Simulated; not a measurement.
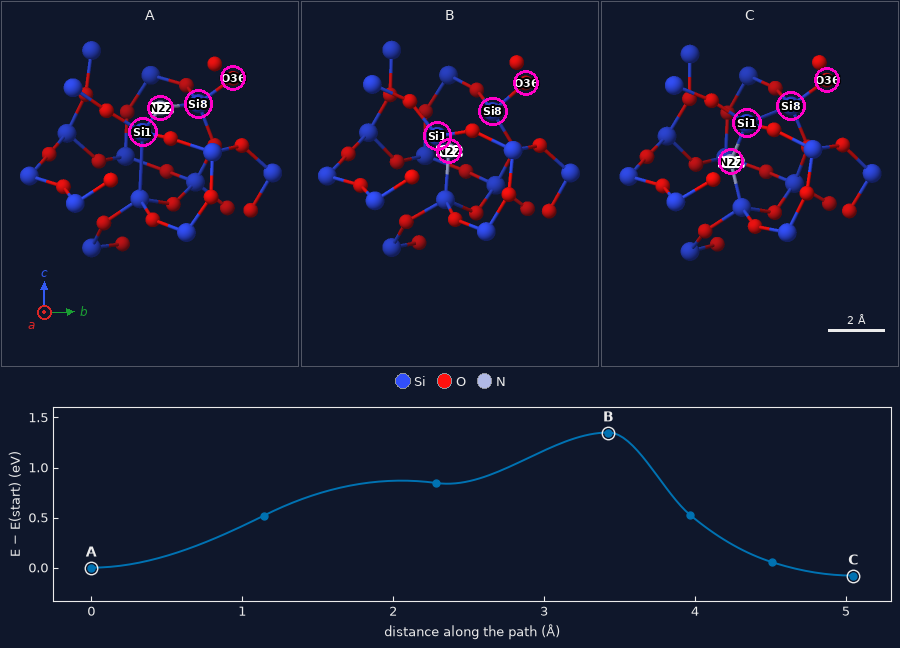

NEB run on SiO2 with an O vacancy (47 atoms in the cell). Images are numbered from 0 (start) to 6 (end). Frames A to C are images 0, 3, 6. The picture is a ball-and-stick view of the atoms within 4.7 Å of the middle of the path, seen along the a axis. The atoms that move most are ringed. Bonds to atoms that aren't drawn are left out.

All numbers below come from DFT PBE, scalar-relativistic, plane waves, PAW. Run with plane-wave cutoff 420 eV; k-point mesh 1 × 1 × 2; Gaussian smearing 0.05 eV; spin collinear; 5 movable images; climbing image; force threshold 0.05 eV/Å; iteration limit 66; spring constant 2.0 eV/Å²; starting path by image-dependent pair potential.

Q: Describe the mechanism and the energy profile.

A: The energy climbs by 1.35 eV to image 3 and then falls by 1.43 eV, so the end point sits at −0.08 eV. The N atom travels furthest, 2.22 Å from end to end, roughly along [0 −1 −2], on a path that bends up to 0.55 Å away from the straight line. At the highest image its nearest neighbour (Si) is 1.65 Å away, against 1.66 Å at the start, and the surrounding atoms stand up to 0.63 Å off the mean of their end positions. Breaking: N–Si (1.68 → 3.11 Å). Forming: N–Si (3.35 → 1.69 Å), Si–Si (3.17 → 2.50 Å). The band converged in 30 iterations. The climbing image converged on the top of the path. A check of its curvatures didn't confirm a first-order saddle.

Limits of the set-up: the k-point mesh may be coarse for a cell with partly filled bands; the periodic images lie only 7.0 Å apart, so the values are limited by the cell's size.

The run took 37 min on 4 threads of Arm Neoverse V1 (shared host), peak memory 5.1 GiB.

PAW datasets: the set soft_1.
